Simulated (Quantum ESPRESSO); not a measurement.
## A series of single points on Au

System: Au (2 atoms in the cell).
Method: Kohn-Sham DFT of a periodic cell, PBE, SSSP 1.3 efficiency PBE, no spin polarisation (Quantum ESPRESSO 7.5).

The 7 runs differ only in the geometry, by an even scaling of the cell at fixed fractional positions. The structure derives from an entry of the Crystallography Open Database.

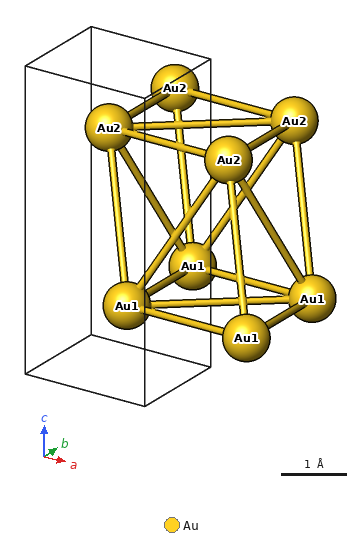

Figure 1. The structure of run 4 (ball-and-stick view of the cell of the calculation, repeated 2 × 2 × 1, seen slightly off an axis; atoms are numbered from 1 in the order of the input).

### Input file of run 4
```
&CONTROL
  calculation = 'scf'
  prefix = 'pwscf'
  outdir = './tmp'
  pseudo_dir = './pseudo'
  tprnfor = .true.
  tstress = .true.
  disk_io = 'low'
/
&SYSTEM
  ibrav = 0
  nat = 2
  ntyp = 1
  ecutwfc = 60
  nbnd = 27
  occupations = 'smearing'
  smearing = 'fd'
  degauss = 0.00367493
/
&ELECTRONS
  conv_thr = 4d-10
  electron_maxstep = 120
  mixing_beta = 0.5
/
ATOMIC_SPECIES
Au   196.9666 Au_ONCV_PBE-1.0.oncvpsp.upf
CELL_PARAMETERS angstrom
   2.9000000000    0.0000000000    0.0000000000
  -1.4500000000    2.5114736710    0.0000000000
   0.0000000000    0.0000000000    4.8800000000
ATOMIC_POSITIONS crystal
Au     0.6666666667    0.3333333333    0.2500000000
Au     0.3333333333    0.6666666667    0.7500000000
K_POINTS automatic
11 11 6 0 0 0
```

### File pp_density.in of run 4
```
&INPUTPP
  prefix = 'pwscf'
  outdir = './tmp'
  filplot = 'density.dat'
  plot_num = 0
/
&PLOT
  nfile = 1
  filepp(1) = 'density.dat'
  iflag = 3
  output_format = 6
  fileout = 'density.cube'
/
```

### File pp_potential.in of run 4
```
&INPUTPP
  prefix = 'pwscf'
  outdir = './tmp'
  filplot = 'potential.dat'
  plot_num = 11
/
&PLOT
  nfile = 1
  filepp(1) = 'potential.dat'
  iflag = 3
  output_format = 6
  fileout = 'potential.cube'
/
```

### File pp_elf.in of run 4
```
&INPUTPP
  prefix = 'pwscf'
  outdir = './tmp'
  filplot = 'elf.dat'
  plot_num = 8
/
&PLOT
  nfile = 1
  filepp(1) = 'elf.dat'
  iflag = 3
  output_format = 6
  fileout = 'elf.cube'
/
```

Command:
```bash
OMP_NUM_THREADS=1 pw.x -in pw.in > pw.out
OMP_NUM_THREADS=1 pp.x -in pp_density.in > pp_density.out
OMP_NUM_THREADS=1 pp.x -in pp_potential.in > pp_potential.out
OMP_NUM_THREADS=1 pp.x -in pp_elf.in > pp_elf.out
```

Run 6 has the same physical settings and fractional positions; its lattice vectors (Å) are:
```
   2.938162    0.000000    0.000000
  -1.469081    2.544523    0.000000
   0.000000    0.000000    4.944218
```

### Results, with one run withheld

```tsv
run	volume per atom (Å³)	free energy per atom, from the lowest run given (meV)	pressure (GPa)
1	16.705	41.05	11.82
2	17.060	19.22	7.74
3	17.416	5.88	4.15
4	17.771	0.00	1.01
5	18.127	0.66	−1.74
6	18.482	?	?
7	18.837	18.41	−6.22
```

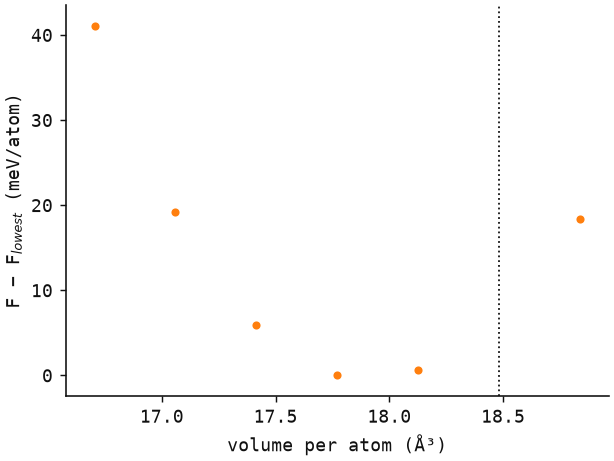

Figure 2. Free energy per atom of the runs given; the dotted line marks run 6.

Fit the runs given and predict run 6.

A cubic polynomial in V^(−2/3) (the Birch–Murnaghan form), fitted to the 6 runs given, misses them by at most 0.01 meV per atom. With x = V^(−2/3) − 0.14763 Å⁻², it reads F = 1.5121 + 2589.5 x + 8.5165e+05 x² + 4.7669e+06 x³ (meV per atom). At run 6 it gives 7.04 meV per atom, and the run itself gives 7.04. The slope of the fit gives a pressure −dF/dV of −4.06 GPa there, and the run prints −4.13 GPa. The two needn't agree exactly: the fit is approximate, and the printed stress carries an error of its own. The fit has its minimum at 17.909 Å³ per atom, where V d²F/dV² gives 141 GPa. Cell shape and fractional positions are held, so this is the stiffness under even scaling; the relaxed bulk modulus wasn't computed.

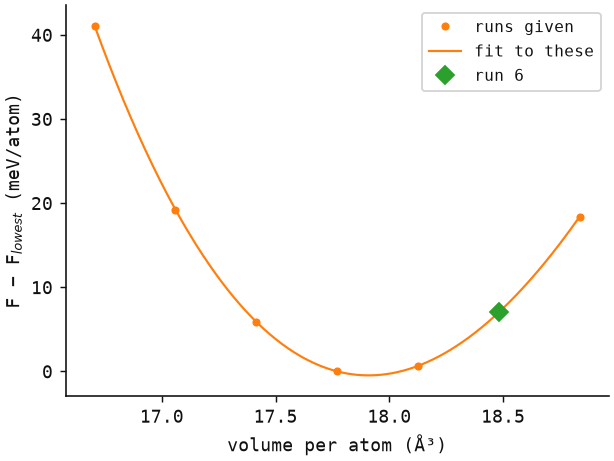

Figure 3. The fit and the withheld run.

### Some lines of the output (run 6)
```
[...]
     unit-cell volume          =     249.4459 (a.u.)^3
     number of k points=    64  Fermi-Dirac smearing, width (Ry)=  0.0037
     total energy              =    -549.34254183 Ry
     total energy              =    -549.34486727 Ry
     total energy              =    -549.34501071 Ry
     total energy              =    -549.34502611 Ry
     total energy              =    -549.34502593 Ry
     total energy              =    -549.34502717 Ry
     the Fermi energy is    18.4359 ev
!    total energy              =    -549.34502717 Ry
     The total energy is F=E-TS. E is the sum of the following terms:
     Computing stress (Cartesian axis) and pressure
          total   stress  (Ry/bohr**3)                   (kbar)     P=      -41.28
```

Notes: Spin–orbit coupling is left out, which matters for Au.

Run times: 7 timed runs behind this (PBE single point; inputs of 2 atoms) took 39 to 53 s of wall time each (median 40 s), on one thread of Arm Neoverse V1. The hosts were shared, so the times are rough.
